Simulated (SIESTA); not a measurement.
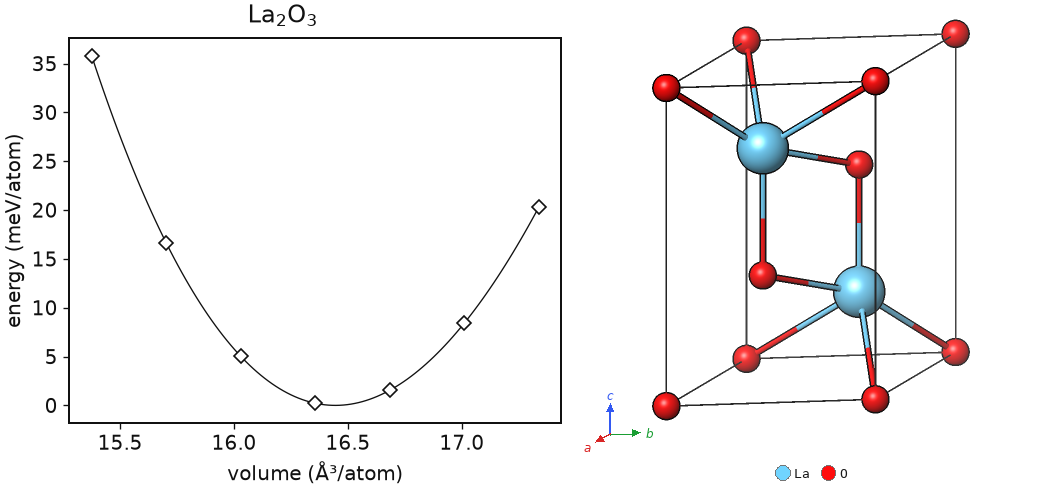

The picture above shows the energy against volume for La₂O₃, space group P-3m1 (No. 164). The conventional cell is drawn beside the plot.

Structure:
```yaml
crystal:
  lattice:
    - [3.93078, 0.00000, 0.00000]
    - [-1.96539, 3.40415, 0.00000]
    - [0.00000, 0.00000, 6.11195]
  atoms:
    - { symbol: La, position: [0.33333, 0.66667, 0.24624] }
    - { symbol: La, position: [0.66667, 0.33333, 0.75376] }
    - { symbol: O, position: [0.00000, 0.00000, 0.00000] }
    - { symbol: O, position: [0.33333, 0.66667, 0.64589] }
    - { symbol: O, position: [0.66667, 0.33333, 0.35411] }
```

Method: DFT in numerical atomic orbitals with pseudopotentials, no spin polarisation; energies at scaled volumes of the given cell, shape and fractions fixed, counted from the fit's minimum, third-order Birch-Murnaghan fit (SIESTA 5.4.2). Level: LDA.

```tsv
setting	value
k mesh	6×6×4
occupations	Fermi–Dirac
smearing width	0.05 eV
potentials	PseudoDojo 0.4 standard, converted to PSML, two zetas on semicore shells
program settings	basis DZP, mesh cutoff 800 Ry
```

This calculation gives: equilibrium volume 16.45 Å³/atom and bulk modulus 147 GPa.

Now La is replaced by Bi on all its sites, which gives Bi₂O₃ in the same structure. What happens?

The equilibrium volume falls from 16.45 to 15.15 Å³/atom (−7.9 %) and the bulk modulus rises from 147 to 152 GPa (+3.4 %).

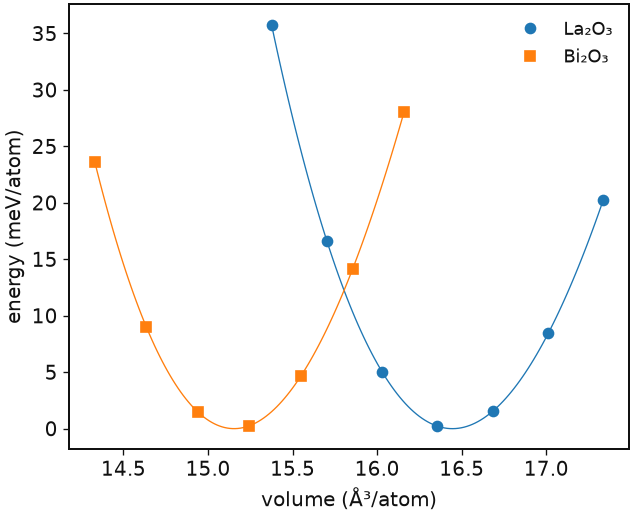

The two results together.

For La₂O₃, limits of the calculation: mulliken charges of long orbitals; potentials made for another functional; the atomic fractions, and in a volume scan the shape, are frozen while scaling, which makes layered, chain and framework solids too stiff.

For Bi₂O₃, limits of the calculation: mulliken charges of long orbitals; spin-orbit coupling left out, heavy elements; the atomic fractions, and in a volume scan the shape, are frozen while scaling, which makes layered, chain and framework solids too stiff.

V0 and the bulk modulus come from third-order Birch–Murnaghan fits.

Run times: of two timed runs behind this (LDA equation of state; inputs of 5 atoms), the shorter took 9.6 min of wall time and the longer 39 min, on one thread of Arm Neoverse V1 or Intel Xeon at 2.5 GHz (Skylake/Cascade Lake). The hosts were shared with other jobs, which can slow a run.
